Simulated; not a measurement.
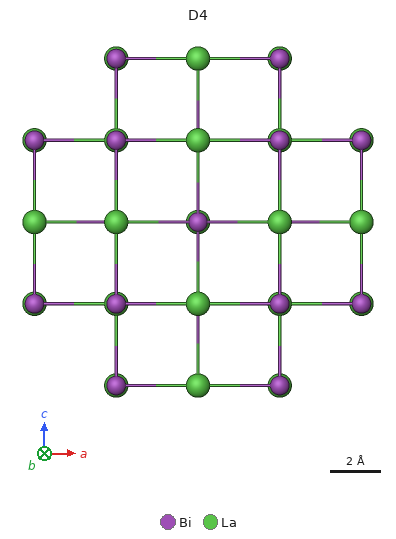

A crystal of LaBi (set up in Fm-3m), relaxed (cell and atoms) with several dispersion corrections. The picture shows the result with D4. Style: ball-and-stick. Shown: the conventional cell (4 times the calculation's cell), along the b axis. Lengths and directions refer to the drawn axes.

Computed with an electronic-structure code: PBE, built-in PAW. Set-up: plane-wave cutoff 420 eV; k-point mesh 7 × 7 × 7; occupations fermi-dirac; smearing width 0.05 eV; no spin polarisation; cell and atoms relaxed; force threshold 0.01 eV/Å.

```tsv
dispersion correction	volume (Å³/atom)	a (Å)
D4	35.690	6.585
D3(BJ)-ATM	35.668	6.584
D3(BJ)	?	?
none	36.944	6.661
```

Question: One row is withheld. What does the calculation give there?

Answer: With D3(BJ) the volume is the smallest of the series, below D3(BJ)-ATM (35.668). The calculation gives 35.516 Å³/atom (a = 6.574 Å). In order of volume: D3(BJ) < D3(BJ)-ATM < D4 < none; the spread is 4.0 %.

Each member starts from this one structure; whether another phase lies lower wasn't checked.

Time and hardware: 4 timed runs behind this (inputs of 2 atoms) needed 4 to 5.5 s of wall time each, on 2 threads of Arm Neoverse V2. For example: PBE+D4 cell relaxation, 4 s; PBE+D3(BJ) cell relaxation, 4.3 s; PBE cell relaxation, 5.5 s. Each time covers all that its run computed. The hosts were shared, and the program was a development build.
